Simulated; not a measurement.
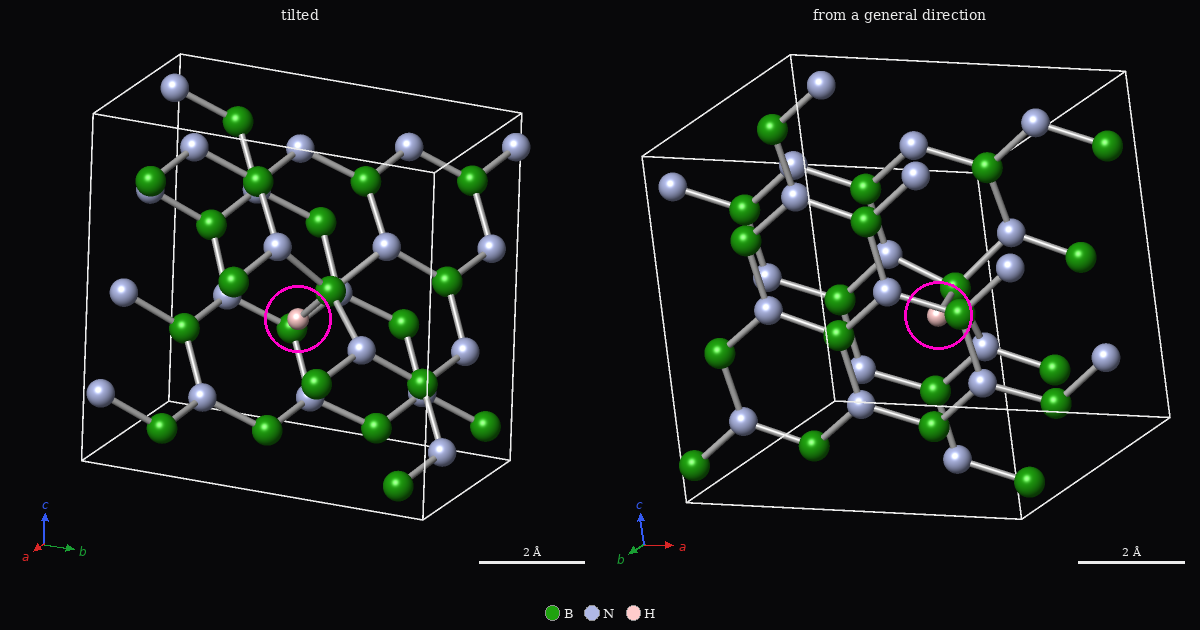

View slightly off an axis and from a general direction, drawn as a ball-and-stick model. One supercell is outlined, and atoms on its boundary appear in each equivalent place. The host is BN, in a cell of 32 sites, and the cell carries a charge of -1. A ring marks the defect's site.

Q: Name the defect and give its surroundings.

A: An interstitial hydrogen atom. It is bonded to one B at about 1.2 Å.

The atoms were relaxed in the host's cell with DFT PBE+D3(BJ), scalar-relativistic, plane waves, PAW.

The PBE+D3(BJ) relaxation behind this (33 atoms in its input) took 25 s on 4 threads of Arm Neoverse V2, with a peak memory of 0.79 GiB. The machine was shared with other jobs. The program was a development build.
